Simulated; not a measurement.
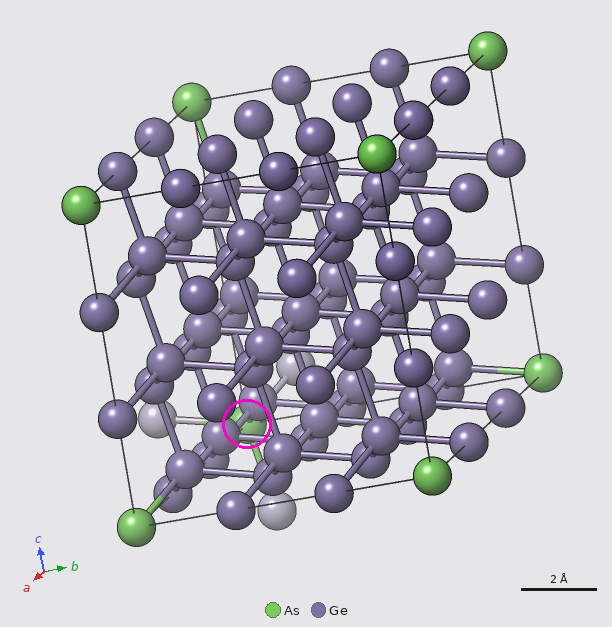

Figure: ball-and-stick view slightly off an axis. The outline marks the simulation cell. The neighbours of the ringed atom that lie outside the box are added in fainter colours.

Edges and angles: a = 12.00 Å, b = 12.00 Å, c = 12.00 Å, α = 60.00°, β = 60.00°, γ = 60.00°.

Sticks mark As–Ge up to 3.11 Å, Ge–Ge up to 2.54 Å (cut-off distances).

The composition is Ge₅₃As.

Which of the Bravais lattices applies?

Face-centred cubic.

What is the topology of the bonding, in broad terms?

The bonds build a three-dimensional framework.

Starting structure: a structure as deposited in the Crystallography Open Database, repeated into a supercell with a point defect put in. The atoms were relaxed in a fixed cell with DFT, PBE, plane-wave PAW, scalar-relativistic, frozen cores.

The run behind this (54 atoms in its input) needed 2.1 min of wall time on 4 threads of AMD EPYC 9R45 (Zen 5), with a peak memory of 5.5 GiB. The host was shared with other jobs. The program was a development build.
